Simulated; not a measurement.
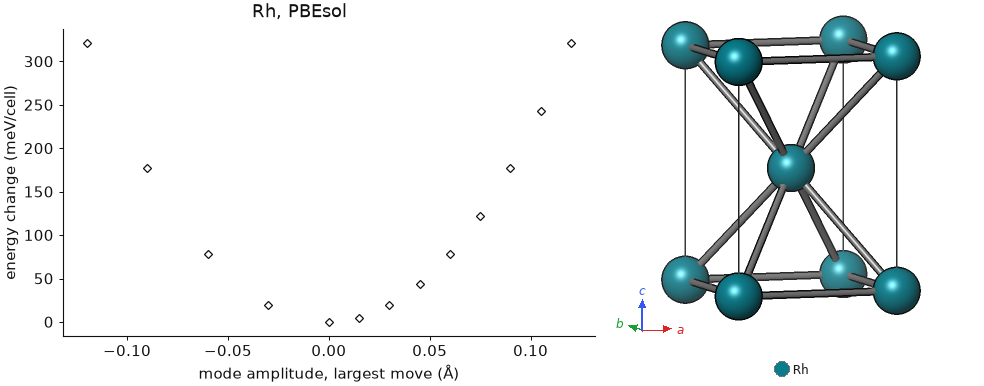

The figure shows the energy change against mode amplitude for Rh, space group Fm-3m (No. 225). The cell is drawn beside the plot.

Structure:
```yaml
crystal:
  lattice:
    - [0.00000, -1.89000, -1.89000]
    - [0.00000, 1.89000, -1.89000]
    - [3.77999, 0.00000, 0.00000]
  atoms:
    - { symbol: Rh, position: [0.50000, 0.50000, 0.50000] }
    - { symbol: Rh, position: [0.00000, 0.00000, 0.00000] }
```

Displacement pattern for amplitude 1 (x, y, z for each atom, in the order of the cell):
```csv
atom,x,y,z
Rh1,1.00,0.00,0.00
Rh2,-1.00,0.00,0.00
```

Calculation: a normal mode of the cell frozen into a crystal at growing amplitude, by plane-wave density functional theory with PAW datasets, free energies less that of the undisturbed cell, pressure positive in compression; scalar-relativistic. Level: PBEsol, no spin polarisation.

- wave cutoff: 420 eV
- k mesh: 22×22×16
- occupations: Gaussian
- smearing width: 0.15 eV
- k shift: (0, 0, 0) (mesh steps)
- start: relaxed

The points at mode amplitude −0.09, −0.03, 0.06 and 0.12 follow from computed ones by symmetry.

From this curve and the settings, what does the calculation give for the force along the mode and pressure at the same points?

The force along the mode falls from 5.6 eV/Å at mode amplitude −0.120 Å to −5.6 eV/Å at 0.120 Å, and changes sign near 0.000 Å. The pressure goes from 9.131 GPa at mode amplitude −0.120 Å to 9.131 GPa at 0.120 Å, not monotonically, with a low of 0.080 GPa at 0.000 Å.

```tsv
mode amplitude, largest move (Å)	force along the mode (eV/Å)	pressure (GPa)
-0.120	5.6	9.131
-0.090	4.0	5.144
-0.060	2.6	2.324
-0.030	1.3	0.641
0.000	0.0	0.080
0.015	-0.6	0.221
0.030	-1.3	0.641
0.045	-1.9	1.342
0.060	-2.6	2.324
0.075	-3.3	3.591
0.090	-4.0	5.144
0.105	-4.8	6.990
0.120	-5.6	9.131
```

Cost: 9 of the runs behind this (PBEsol single point; inputs of 2 atoms) took 7.9 to 12 s of wall time each (median 8.4 s), on 2 threads of Arm Neoverse V2. Launch command: `dft run input.yaml --threads 2 --pin off --max-ram 5120MiB --backend cpu --events-out ev --progress --plain --runs-dir out`. The hosts were shared with other jobs. The program was a development build.
